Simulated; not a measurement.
**Molecular dynamics, with input and output: BaTiO₃ (part 1 of 4)**

BaTiO₃ (Pm-3m, 20 atoms in the cell), computed with DFT, PBEsol, plane waves, PAW, no spin polarisation.

The structure derives from an entry of the Crystallography Open Database. The geometry comes from this level: r2SCAN. It belongs to a series of runs on one base structure; here: npt_langevin at 1700 K.

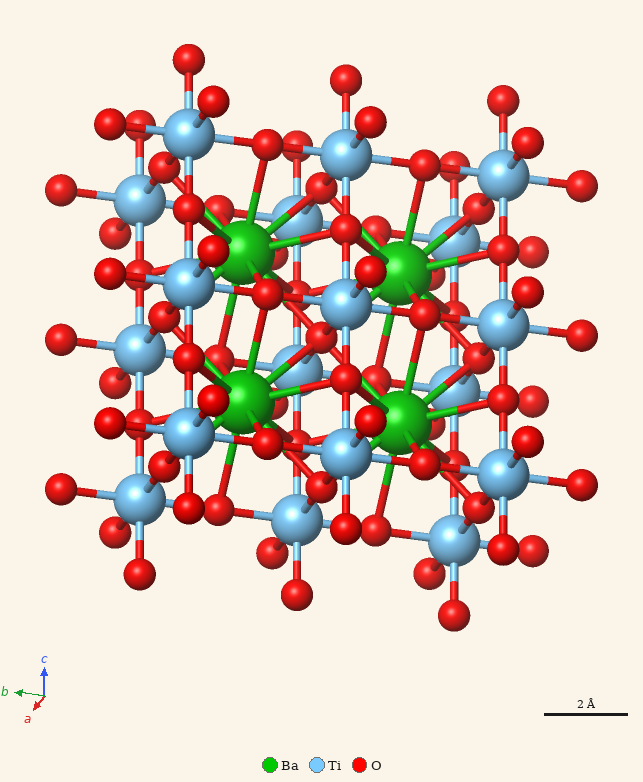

*The starting structure (ball-and-stick view of the cell of the calculation, seen at an oblique angle; bonded neighbours outside the cell are drawn too).*

The input
```yaml
crystal:
  lattice:
    - [3.9940959633, 0.0, 0.0]
    - [0.0, 7.9881919266, 0.0]
    - [0.0, 0.0, 7.9881919266]
  atoms:
    - { symbol: Ba, position: [0.5, 0.25, 0.25] }
    - { symbol: Ti, position: [0.0, 0.0, 0.0] }
    - { symbol: O, position: [0.5, 0.0, 0.0] }
    - { symbol: O, position: [0.0, 0.25, 0.0] }
    - { symbol: O, position: [0.0, 0.0, 0.25] }
    - { symbol: Ba, position: [0.5, 0.25, 0.75] }
    - { symbol: Ti, position: [0.0, 0.0, 0.5] }
    - { symbol: O, position: [0.5, 0.0, 0.5] }
    - { symbol: O, position: [0.0, 0.25, 0.5] }
    - { symbol: O, position: [0.0, 0.0, 0.75] }
    - { symbol: Ba, position: [0.5, 0.75, 0.25] }
    - { symbol: Ti, position: [0.0, 0.5, 0.0] }
    - { symbol: O, position: [0.5, 0.5, 0.0] }
    - { symbol: O, position: [0.0, 0.75, 0.0] }
    - { symbol: O, position: [0.0, 0.5, 0.25] }
    - { symbol: Ba, position: [0.5, 0.75, 0.75] }
    - { symbol: Ti, position: [0.0, 0.5, 0.5] }
    - { symbol: O, position: [0.5, 0.5, 0.5] }
    - { symbol: O, position: [0.0, 0.75, 0.5] }
    - { symbol: O, position: [0.0, 0.5, 0.75] }
kpoints:
  mp_grid: { grid: [4, 2, 2] }
hamiltonian:
  xc: pbesol
scf:
  occupations: { method: fermi_dirac, width: 0.146 }
md:
  ensemble: npt_langevin
  temperature: 1700
  timestep: 1.0
  n_steps: 30
  initial_velocities: maxwell_boltzmann
  seed: 5722
```

Command:
```bash
dft run input.yaml --threads 4 --pin off --max-ram 5529MiB --backend cpu --events-out ev --progress --plain --runs-dir out
```

What the program printed
```
Warning: md: disabling space-group detection — thermal motion breaks the input geometry's symmetry, so no spatial operation reduces the k-mesh or symmetrises the density; time reversal is kept, so that k and −k are solved as one point where they differ and the mesh holds both, and exact exchange and, on two spinor components, a DFT+U term hold to it where the run has them: on two components no moment then forms, and a state that bears one, which a typed moment (crystal.atoms[].spin; refused beside efield: under a hybrid functional) reaches, can lie lower, under hf by electronvolts; crystal.symmetry.detect: false (a key that needs symmetry detection or time reversal refuses this as the deck is read) with time_reversal: false beside it drops time reversal too
band count auto-derived: 102 (N_el = 160.0; filled up to band 80; 100 by the electrons, moments and atoms)
Engine: dft, aarch64-unknown-linux-gnu
Pseudopotentials: kind: paw
Pseudopotential: Ba, paw, valence charge 10, recommended cutoff 420 eV (normal), Ba.paw
Pseudopotential: Ti, paw, valence charge 12, recommended cutoff 420 eV (normal), Ti.paw
Pseudopotential: O, paw, valence charge 6, recommended cutoff 420 eV (normal), O.paw
Functional definition: PBEsol
  exchange = pbesol_x
  correlation = pbesol_c
Crystal: 20 atoms, lattice volume = 254.868 Å³
Basis set: ecut = 420 eV (smoothed over ±3.0 %; plane waves to 437.0 eV, density to 1747.9 eV), 5349 PW (Γ), exchange–correlation on 60×120×120 points (8 copies of the dense FFT grid, shifted against one another)
Bands: 102, of which v1, the nominal top of the filled ones, is band 80 counted from 1 (79 counted from 0)
Symmetry: 1 space group operations
k-points: 12 of 16 (time reversal used)
Non-local potential: Ba, projectors of the file, l = 0: 3, l = 1: 2, l = 2: 2, l = 3: 2
Non-local potential: Ti, projectors of the file, l = 0: 3, l = 1: 2, l = 2: 3, l = 3: 1
Non-local potential: O, projectors of the file, l = 0: 2, l = 1: 2, l = 2: 1
PAW form: soft (Blöchl's): semilocal exchange-correlation on the pseudo side does not see the compensation charge
PAW frozen core: Ba, regenerated for the run's functional, and the local potential with it (the file was generated under x = pbe(κ = 0.804, μ = 0.2195149727645171), c = pbe(β = 0.06672455060314922))
PAW frozen core: Ti, regenerated for the run's functional, and the local potential with it (the file was generated under x = pbe(κ = 0.804, μ = 0.2195149727645171), c = pbe(β = 0.06672455060314922))
PAW frozen core: O, regenerated for the run's functional, and the local potential with it (the file was generated under x = pbe(κ = 0.804, μ = 0.2195149727645171), c = pbe(β = 0.06672455060314922))
PAW one-centre angular grid: Ba, 194 points (default); XC on 64 Gauss nodes
PAW one-centre angular grid: Ti, 590 points (default); XC on 64 Gauss nodes
PAW one-centre angular grid: O, 110 points (default); XC on 64 Gauss nodes
Initial density: superposition of atomic densities (neutral atoms: chi_scale 0, normalization atom), corrected by the library's trained network
Initial wavefunctions: pseudopotential atomic-orbital guess
Functional: x = pbesol(κ = 0.804, μ = 0.12345679012345678), c = pbesol(β = 0.046)
SCF iter   1: F=—  HF=-40109.865543 eV  |F-HF|=—  |Δ(HF+E_count)|=         —  Δρ=1.63e-2  dr2=5.73e-1  ethr=1.77e-3  ⟨swp⟩=5.9  Hψ=5175  notcnv=0  defer=2
preconditioner: auto → Resta (q_TF=auto, 2.525 Å⁻¹)  ε∞=5.8  [insulator: Δε(μ)=1.587 eV  Ē_g=12.023 eV  σ=0.146 eV  W_gap=0.99  n_scr=78 (ndim 8)  ℏωp=26.3 eV  f_vac=0.000  D(μ)=0.08/eV (n_scr^D=0)  ε∞_Penn≈5.8]
SCF iter   2: F=—  HF=-40109.742690 eV  |F-HF|=—  |Δ(HF+E_count)|=   1.23e-1  Δρ=4.25e-3  dr2=5.27e-2  ethr=3.58e-4  ⟨swp⟩=2.0  Hψ=2105  notcnv=0  defer=10
SCF iter   3: F=—  HF=-40109.735672 eV  |F-HF|=—  |Δ(HF+E_count)|=   7.02e-3  Δρ=1.30e-3  dr2=4.59e-3  ethr=3.29e-5  ⟨swp⟩=2.2  Hψ=2077  notcnv=0  defer=10
SCF iter   4: F=—  HF=-40109.735274 eV  |F-HF|=—  |Δ(HF+E_count)|=   3.97e-4  Δρ=1.71e-4  dr2=6.13e-5  ethr=2.87e-6  ⟨swp⟩=1.8  Hψ=1279  notcnv=0  defer=10
SCF iter   5: F=—  HF=-40109.735185 eV  |F-HF|=—  |Δ(HF+E_count)|=   8.94e-5  Δρ=4.17e-5  dr2=3.27e-6  ethr=3.83e-8  ⟨swp⟩=2.0  Hψ=2166  notcnv=0  defer=10
SCF iter   6: F=—  HF=-40109.735218 eV  |F-HF|=—  |Δ(HF+E_count)|=   3.25e-5  Δρ=1.05e-5  dr2=2.34e-7  ethr=2.04e-9  ⟨swp⟩=2.0  Hψ=2149  notcnv=0  defer=10
SCF iter   7: F=-40109.735218 eV  HF=-40109.735218 eV  |F-HF|=1.14e-9  |Δ(HF+E_count)|=   1.19e-7  Δρ=2.20e-6  dr2=1.08e-8  ethr=1.25e-11  ⟨swp⟩=5.3  Hψ=4951  notcnv=0
SCF 1 converged in 7 iterations: F = -40109.735218 eV  dr2 = 1.08e-8
  greatest PAW one-centre occupation: 0.999 electrons in one spin orbital (limit 2), on the Ti atom at site 1 (counted from 0), in its partial waves of l = 0
md step     0: t =     0.00 fs  T =  1615.0 K  F+E_penalty+E_count = -40109.73521766 eV  E_kin = 4.175098 eV  conserved = -40106.37180944 eV  P_inst = -1.3583 GPa  V = 254.8681 Å³  selection 1  (7 SCF iters)
Crystal: 20 atoms, lattice volume = 254.898 Å³
Initial density: handed on by an earlier stage of this run
Initial wavefunctions: those handed on with the density
iter 1 solved again at ethr=4.17e-6 eV; its pass at ethr=3.10e-3 eV (dr2=6.67e-3 eV) is discarded
SCF iter   1: F=—  HF=-40109.723307 eV  |F-HF|=—  |Δ(HF+E_count)|=         —  Δρ=1.78e-3  dr2=5.76e-3  ethr=4.17e-6  ⟨swp⟩=2.1  Hψ=6465  notcnv=0
preconditioner: auto → Resta (q_TF=auto, 2.525 Å⁻¹)  ε∞=5.8  [insulator: Δε(μ)=1.756 eV  Ē_g=12.073 eV  σ=0.146 eV  W_gap=0.99  n_scr=78 (ndim 8)  ℏωp=26.3 eV  f_vac=0.000  D(μ)=0.04/eV (n_scr^D=0)  ε∞_Penn≈5.8]
SCF iter   2: F=—  HF=-40109.722554 eV  |F-HF|=—  |Δ(HF+E_count)|=   7.54e-4  Δρ=9.63e-4  dr2=1.99e-3  ethr=3.60e-6  ⟨swp⟩=1.0  Hψ=1224  notcnv=0
SCF iter   3: F=—  HF=-40109.722226 eV  |F-HF|=—  |Δ(HF+E_count)|=   3.27e-4  Δρ=1.04e-4  dr2=3.30e-5  ethr=1.24e-6  ⟨swp⟩=2.0  Hψ=2037  notcnv=0
SCF iter   4: F=—  HF=-40109.722149 eV  |F-HF|=—  |Δ(HF+E_count)|=   7.73e-5  Δρ=3.11e-5  dr2=2.34e-6  ethr=2.06e-8  ⟨swp⟩=2.0  Hψ=2178  notcnv=0
SCF iter   5: F=—  HF=-40109.722199 eV  |F-HF|=—  |Δ(HF+E_count)|=   5.04e-5  Δρ=6.45e-6  dr2=1.31e-7  ethr=1.46e-9  ⟨swp⟩=2.0  Hψ=2120  notcnv=0
SCF iter   6: F=-40109.722199 eV  HF=-40109.722199 eV  |F-HF|=1.67e-9  |Δ(HF+E_count)|=   1.30e-8  Δρ=1.88e-6  dr2=6.35e-9  ethr=1.25e-11  ⟨swp⟩=5.7  Hψ=4936  notcnv=0
SCF 2 converged in 6 iterations: F = -40109.722199 eV  dr2 = 6.35e-9
  greatest PAW one-centre occupation: 0.999 electrons in one spin orbital (limit 2), on the Ti atom at site 16 (counted from 0), in its partial waves of l = 0
md step     1: t =     1.00 fs  T =  1599.3 K  F+E_penalty+E_count = -40109.72219934 eV  E_kin = 4.134525 eV  conserved = -40106.37157985 eV  P_inst = -1.3650 GPa  V = 254.8984 Å³  selection 1  (6 SCF iters)
[... from here on the SCF iterations and repeated set-up lines of each step are left out, up to the last step ...]
SCF 3 converged in 6 iterations: F = -40109.686248 eV  dr2 = 6.29e-9
md step     2: t =     2.00 fs  T =  1547.0 K  F+E_penalty+E_count = -40109.68624802 eV  E_kin = 3.999393 eV  conserved = -40106.37133752 eV  P_inst = -1.3636 GPa  V = 254.9439 Å³  selection 1  (6 SCF iters)
SCF 4 converged in 6 iterations: F = -40109.630771 eV  dr2 = 8.55e-9
md step     3: t =     3.00 fs  T =  1513.1 K  F+E_penalty+E_count = -40109.63077128 eV  E_kin = 3.911782 eV  conserved = -40106.37122155 eV  P_inst = -1.2717 GPa  V = 254.9579 Å³  selection 1  (6 SCF iters)
SCF 5 converged in 6 iterations: F = -40109.556656 eV  dr2 = 7.37e-9
md step     4: t =     4.00 fs  T =  1519.1 K  F+E_penalty+E_count = -40109.55665600 eV  E_kin = 3.927074 eV  conserved = -40106.37126309 eV  P_inst = -1.0648 GPa  V = 254.9254 Å³  selection 1  (6 SCF iters)
SCF 6 converged in 5 iterations: F = -40109.463889 eV  dr2 = 2.52e-9
md step     5: t =     5.00 fs  T =  1500.6 K  F+E_penalty+E_count = -40109.46388877 eV  E_kin = 3.879393 eV  conserved = -40106.37122445 eV  P_inst = -0.8480 GPa  V = 254.8817 Å³  selection 1  (5 SCF iters)
SCF 7 converged in 5 iterations: F = -40109.351717 eV  dr2 = 2.74e-9
md step     6: t =     6.00 fs  T =  1442.8 K  F+E_penalty+E_count = -40109.35171714 eV  E_kin = 3.729987 eV  conserved = -40106.37128699 eV  P_inst = -0.6591 GPa  V = 254.8535 Å³  selection 1  (5 SCF iters)
SCF 8 converged in 5 iterations: F = -40109.220515 eV  dr2 = 6.33e-9
md step     7: t =     7.00 fs  T =  1520.9 K  F+E_penalty+E_count = -40109.22051472 eV  E_kin = 3.931815 eV  conserved = -40106.37136670 eV  P_inst = -0.2761 GPa  V = 254.8084 Å³  selection 1  (5 SCF iters)
SCF 9 converged in 4 iterations: F = -40109.073535 eV  dr2 = 1.46e-8
md step     8: t =     8.00 fs  T =  1460.2 K  F+E_penalty+E_count = -40109.07353498 eV  E_kin = 3.774921 eV  conserved = -40106.37126012 eV  P_inst = 0.0162 GPa  V = 254.7438 Å³  selection 1  (4 SCF iters)
SCF 10 converged in 5 iterations: F = -40108.921437 eV  dr2 = 2.70e-9
md step     9: t =     9.00 fs  T =  1393.8 K  F+E_penalty+E_count = -40108.92143732 eV  E_kin = 3.603343 eV  conserved = -40106.37090837 eV  P_inst = 0.3446 GPa  V = 254.6521 Å³  selection 1  (5 SCF iters)
SCF 11 converged in 6 iterations: F = -40108.772013 eV  dr2 = 6.54e-9
md step    10: t =    10.00 fs  T =  1283.9 K  F+E_penalty+E_count = -40108.77201312 eV  E_kin = 3.319120 eV  conserved = -40106.37064409 eV  P_inst = 0.6497 GPa  V = 254.5329 Å³  selection 1  (6 SCF iters)
SCF 12 converged in 5 iterations: F = -40108.628785 eV  dr2 = 2.59e-9
md step    11: t =    11.00 fs  T =  1156.7 K  F+E_penalty+E_count = -40108.62878469 eV  E_kin = 2.990381 eV  conserved = -40106.37040287 eV  P_inst = 0.9348 GPa  V = 254.4278 Å³  selection 1  (5 SCF iters)
SCF 13 converged in 5 iterations: F = -40108.496530 eV  dr2 = 6.30e-9
md step    12: t =    12.00 fs  T =  1074.7 K  F+E_penalty+E_count = -40108.49653012 eV  E_kin = 2.778246 eV  conserved = -40106.37027751 eV  P_inst = 1.2586 GPa  V = 254.3240 Å³  selection 1  (5 SCF iters)
SCF 14 converged in 5 iterations: F = -40108.373628 eV  dr2 = 3.86e-9
md step    13: t =    13.00 fs  T =  1065.0 K  F+E_penalty+E_count = -40108.37362813 eV  E_kin = 2.753297 eV  conserved = -40106.37037929 eV  P_inst = 1.6673 GPa  V = 254.2072 Å³  selection 1  (5 SCF iters)
SCF 15 converged in 5 iterations: F = -40108.257708 eV  dr2 = 5.46e-9
md step    14: t =    14.00 fs  T =  1076.4 K  F+E_penalty+E_count = -40108.25770813 eV  E_kin = 2.782642 eV  conserved = -40106.37051734 eV  P_inst = 2.1429 GPa  V = 254.0592 Å³  selection 1  (5 SCF iters)
SCF 16 converged in 5 iterations: F = -40108.150455 eV  dr2 = 1.74e-9
md step    15: t =    15.00 fs  T =  1026.8 K  F+E_penalty+E_count = -40108.15045479 eV  E_kin = 2.654486 eV  conserved = -40106.37044169 eV  P_inst = 2.5834 GPa  V = 253.8944 Å³  selection 1  (5 SCF iters)
SCF 17 converged in 5 iterations: F = -40108.046541 eV  dr2 = 3.52e-9
md step    16: t =    16.00 fs  T =   943.9 K  F+E_penalty+E_count = -40108.04654071 eV  E_kin = 2.440274 eV  conserved = -40106.37035281 eV  P_inst = 2.9735 GPa  V = 253.7925 Å³  selection 1  (5 SCF iters)
SCF 18 converged in 5 iterations: F = -40107.941416 eV  dr2 = 6.47e-9
md step    17: t =    17.00 fs  T =   879.8 K  F+E_penalty+E_count = -40107.94141583 eV  E_kin = 2.274584 eV  conserved = -40106.37009304 eV  P_inst = 3.3689 GPa  V = 253.7608 Å³  selection 1  (5 SCF iters)
SCF 19 converged in 5 iterations: F = -40107.847240 eV  dr2 = 7.06e-9
md step    18: t =    18.00 fs  T =   855.7 K  F+E_penalty+E_count = -40107.84723983 eV  E_kin = 2.212056 eV  conserved = -40106.36986151 eV  P_inst = 3.7453 GPa  V = 253.8008 Å³  selection 1  (5 SCF iters)
SCF 20 converged in 5 iterations: F = -40107.774282 eV  dr2 = 9.50e-9
md step    19: t =    19.00 fs  T =   797.9 K  F+E_penalty+E_count = -40107.77428226 eV  E_kin = 2.062666 eV  conserved = -40106.36999216 eV  P_inst = 4.0598 GPa  V = 253.8491 Å³  selection 1  (5 SCF iters)
SCF 21 converged in 6 iterations: F = -40107.723894 eV  dr2 = 8.28e-9
md step    20: t =    20.00 fs  T =   768.1 K  F+E_penalty+E_count = -40107.72389449 eV  E_kin = 1.985653 eV  conserved = -40106.37007916 eV  P_inst = 4.3878 GPa  V = 253.8969 Å³  selection 1  (6 SCF iters)
SCF 22 converged in 5 iterations: F = -40107.693752 eV  dr2 = 3.24e-9
md step    21: t =    21.00 fs  T =   786.5 K  F+E_penalty+E_count = -40107.69375186 eV  E_kin = 2.033349 eV  conserved = -40106.37014152 eV  P_inst = 4.7094 GPa  V = 253.9602 Å³  selection 1  (5 SCF iters)
SCF 23 converged in 5 iterations: F = -40107.675846 eV  dr2 = 3.19e-9
md step    22: t =    22.00 fs  T =   758.9 K  F+E_penalty+E_count = -40107.67584633 eV  E_kin = 1.961909 eV  conserved = -40106.37015285 eV  P_inst = 4.9553 GPa  V = 254.0087 Å³  selection 1  (5 SCF iters)
SCF 24 converged in 5 iterations: F = -40107.660318 eV  dr2 = 3.56e-9
md step    23: t =    23.00 fs  T =   810.9 K  F+E_penalty+E_count = -40107.66031807 eV  E_kin = 2.096368 eV  conserved = -40106.37022396 eV  P_inst = 5.2659 GPa  V = 254.0901 Å³  selection 1  (5 SCF iters)
SCF 25 converged in 5 iterations: F = -40107.641486 eV  dr2 = 3.13e-9
md step    24: t =    24.00 fs  T =   781.3 K  F+E_penalty+E_count = -40107.64148637 eV  E_kin = 2.019846 eV  conserved = -40106.37006285 eV  P_inst = 5.4642 GPa  V = 254.2310 Å³  selection 1  (5 SCF iters)
SCF 26 converged in 5 iterations: F = -40107.624555 eV  dr2 = 3.21e-9
md step    25: t =    25.00 fs  T =   826.9 K  F+E_penalty+E_count = -40107.62455529 eV  E_kin = 2.137738 eV  conserved = -40106.37013532 eV  P_inst = 5.7283 GPa  V = 254.4001 Å³  selection 1  (5 SCF iters)
SCF 27 converged in 5 iterations: F = -40107.613197 eV  dr2 = 7.54e-9
md step    26: t =    26.00 fs  T =   836.3 K  F+E_penalty+E_count = -40107.61319666 eV  E_kin = 2.161998 eV  conserved = -40106.37018836 eV  P_inst = 5.9411 GPa  V = 254.5449 Å³  selection 1  (5 SCF iters)
SCF 28 converged in 5 iterations: F = -40107.604150 eV  dr2 = 4.01e-9
md step    27: t =    27.00 fs  T =   777.7 K  F+E_penalty+E_count = -40107.60415033 eV  E_kin = 2.010608 eV  conserved = -40106.36999919 eV  P_inst = 6.0805 GPa  V = 254.6670 Å³  selection 1  (5 SCF iters)
SCF 29 converged in 5 iterations: F = -40107.597635 eV  dr2 = 3.61e-9
md step    28: t =    28.00 fs  T =   815.2 K  F+E_penalty+E_count = -40107.59763538 eV  E_kin = 2.107566 eV  conserved = -40106.37013482 eV  P_inst = 6.3209 GPa  V = 254.7973 Å³  selection 1  (5 SCF iters)
SCF 30 converged in 5 iterations: F = -40107.596471 eV  dr2 = 5.36e-9
md step    29: t =    29.00 fs  T =   862.7 K  F+E_penalty+E_count = -40107.59647082 eV  E_kin = 2.230254 eV  conserved = -40106.37011998 eV  P_inst = 6.5264 GPa  V = 254.9557 Å³  selection 1  (5 SCF iters)
Crystal: 20 atoms, lattice volume = 255.155 Å³
iter 1 solved again at ethr=4.34e-6 eV; its pass at ethr=3.10e-3 eV (dr2=6.94e-3 eV) is discarded
SCF iter   1: F=—  HF=-40107.590355 eV  |F-HF|=—  |Δ(HF+E_count)|=         —  Δρ=1.51e-3  dr2=6.05e-3  ethr=4.34e-6  ⟨swp⟩=2.0  Hψ=6602  notcnv=0
preconditioner: auto → Resta (q_TF=auto, 2.524 Å⁻¹)  ε∞=5.4  [insulator: Δε(μ)=2.112 eV  Ē_g=12.479 eV  σ=0.146 eV  W_gap=1.00  n_scr=78 (ndim 8)  ℏωp=26.3 eV  f_vac=0.000  D(μ)=0.00/eV (n_scr^D=0)  ε∞_Penn≈5.4]
SCF iter   2: F=—  HF=-40107.589493 eV  |F-HF|=—  |Δ(HF+E_count)|=   8.62e-4  Δρ=7.75e-4  dr2=1.83e-3  ethr=3.78e-6  ⟨swp⟩=1.0  Hψ=1224  notcnv=0
SCF iter   3: F=—  HF=-40107.589170 eV  |F-HF|=—  |Δ(HF+E_count)|=   3.22e-4  Δρ=9.06e-5  dr2=3.68e-5  ethr=1.14e-6  ⟨swp⟩=2.2  Hψ=1904  notcnv=0
SCF iter   4: F=—  HF=-40107.589162 eV  |F-HF|=—  |Δ(HF+E_count)|=   8.52e-6  Δρ=2.95e-5  dr2=2.57e-6  ethr=2.30e-8  ⟨swp⟩=2.0  Hψ=2016  notcnv=0
SCF iter   5: F=—  HF=-40107.589206 eV  |F-HF|=—  |Δ(HF+E_count)|=   4.44e-5  Δρ=7.07e-6  dr2=1.81e-7  ethr=1.61e-9  ⟨swp⟩=2.1  Hψ=2173  notcnv=0
SCF iter   6: F=-40107.589206 eV  HF=-40107.589206 eV  |F-HF|=4.82e-9  |Δ(HF+E_count)|=   1.37e-8  Δρ=2.26e-6  dr2=1.14e-8  ethr=1.25e-11  ⟨swp⟩=5.8  Hψ=5135  notcnv=0
SCF 31 converged in 6 iterations: F = -40107.589206 eV  dr2 = 1.14e-8
md step    30: t =    30.00 fs  T =   842.3 K  F+E_penalty+E_count = -40107.58920632 eV  E_kin = 2.177534 eV  conserved = -40106.37018784 eV  P_inst = 6.6288 GPa  V = 255.1554 Å³  selection 1  (6 SCF iters)
Basis set: ecut = 420 eV, 4973 PW (Γ), exchange–correlation on 54×108×108 points (8 copies of the dense FFT grid, shifted against one another)
Initial wavefunctions: pseudopotential atomic-orbital guess (no wavefunctions were taken with the density)
iter 1 solved again at ethr=1.84e-7 eV; its pass at ethr=3.10e-3 eV (dr2=2.95e-4 eV) is discarded
SCF iter   1: F=—  HF=-40107.591974 eV  |F-HF|=—  |Δ(HF+E_count)|=         —  Δρ=2.22e-5  dr2=2.34e-7  ethr=1.84e-7  ⟨swp⟩=3.0  Hψ=8762  notcnv=0
preconditioner: auto → Resta (q_TF=auto, 2.524 Å⁻¹)  ε∞=5.4  [insulator: Δε(μ)=2.118 eV  Ē_g=12.487 eV  σ=0.146 eV  W_gap=1.00  n_scr=78 (ndim 8)  ℏωp=26.3 eV  f_vac=0.000  D(μ)=0.00/eV (n_scr^D=0)  ε∞_Penn≈5.4]
SCF iter   2: F=—  HF=-40107.592197 eV  |F-HF|=—  |Δ(HF+E_count)|=   2.23e-4  Δρ=1.05e-5  dr2=5.09e-8  ethr=1.47e-10  ⟨swp⟩=3.7  Hψ=2979  notcnv=0
iter 3 did not close the SCF: its close was put off for the readings that it lacked (scf_convergence_deferred on its scf_iter line)
SCF iter   3: F=-40107.592197 eV  HF=-40107.592197 eV  |F-HF|=8.83e-9  |Δ(HF+E_count)|=   4.69e-8  Δρ=4.46e-6  dr2=1.11e-8  ethr=3.18e-11  ⟨swp⟩=2.3  Hψ=2092  notcnv=0
iter 4 did not close the SCF: its close was put off for the readings that it lacked (scf_convergence_deferred on its scf_iter line)
SCF iter   4: F=-40107.592197 eV  HF=-40107.592197 eV  |F-HF|=1.89e-10  |Δ(HF+E_count)|=   1.07e-8  Δρ=1.21e-6  dr2=1.25e-9  ethr=6.93e-12  ⟨swp⟩=2.0  Hψ=1645  notcnv=0
iter 5 did not close the SCF: its close was put off for the readings that it lacked (scf_convergence_deferred on its scf_iter line)
SCF iter   5: F=-40107.592197 eV  HF=-40107.592197 eV  |F-HF|=3.64e-11  |Δ(HF+E_count)|=  3.57e-10  Δρ=1.86e-7  dr2=9.00e-11  ethr=1.00e-12  ⟨swp⟩=2.1  Hψ=1914  notcnv=0
SCF iter   6: F=-40107.592197 eV  HF=-40107.592197 eV  |F-HF|=1.46e-11  |Δ(HF+E_count)|=  7.28e-12  Δρ=3.36e-8  dr2=3.48e-12  ethr=1.00e-12  ⟨swp⟩=2.6  Hψ=2711  notcnv=0
SCF 32 converged in 6 iterations: F = -40107.592197 eV  dr2 = 3.48e-12
```

Cost: the PBEsol dynamics run behind this (20 atoms in its input) took 5.2 min of wall time on 4 threads of Arm Neoverse N1, with a peak memory of 1.1 GiB. The host was shared with other jobs. The program was a development build.
